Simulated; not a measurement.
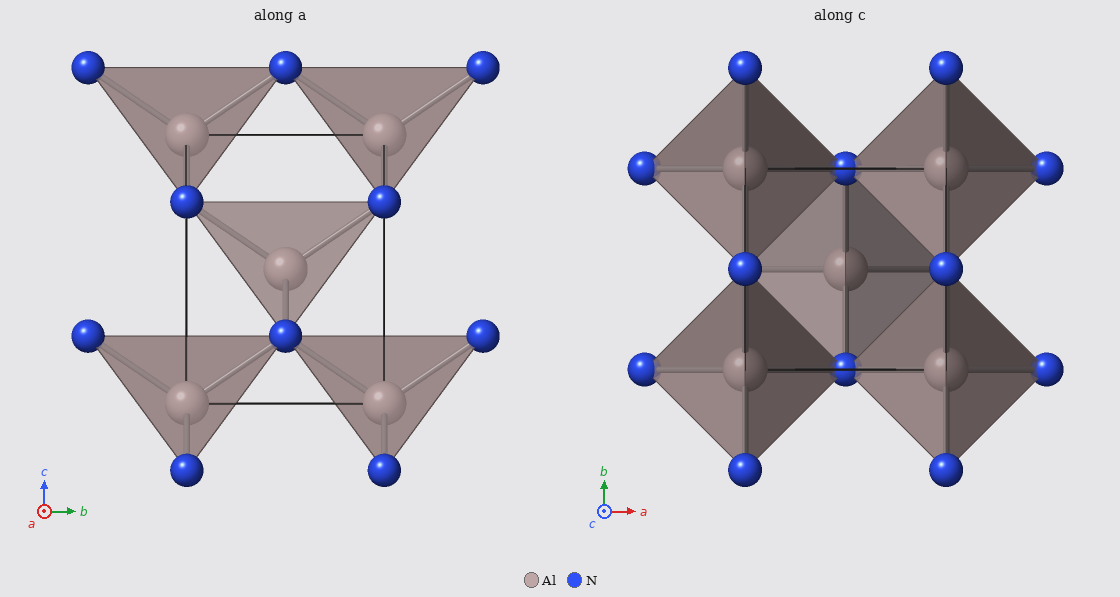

The crystal in a polyhedral representation, seen along the a axis and along the c axis. The conventional unit cell is drawn as a box. Some atoms of the next cells are drawn as well.

AlN, space group I-4m2 (No. 119), a = 3.09 Å, b = 3.09 Å, c = 4.20 Å, α = 90.00°, β = 90.00°, γ = 90.00°.

Run with an electronic-structure code, DFT, r2SCAN, plane waves, PAW and these settings: a basis cut at 500 eV, k-points about 0.25 Å⁻¹ apart, no spin polarisation.

> Does it come out as a metal, or with a gap?

An insulator at this level, with a gap of 3.75 eV, indirect; the smallest direct gap is 5.10 eV.

> What is the computed pressure?

The computed pressure is 8.8 GPa (compressed: it would expand). The stress isn't hydrostatic: its largest component is 12.1 GPa in size.

The structure comes from a structure listed in the Materials Project. The cell was then strained or its atoms displaced on purpose. The program was used for an electronic-structure calculation on it.

At this level of theory the cell isn't at rest (compressed, at 9 GPa), so its distances can differ from those at equilibrium, the more so the softer the solid.

Run time: the r2SCAN single point behind this (2 atoms in its input) took 0.86 s of wall time on 4 threads of Intel Xeon 6975P-C (Granite Rapids), with a peak memory of 0.42 GiB. The command was `dft run input.yaml --threads 4 --pin off --max-ram 5529MiB --backend cpu --events-out ev --progress --plain --runs-dir out`. The host was shared with other jobs. The program was a development build.
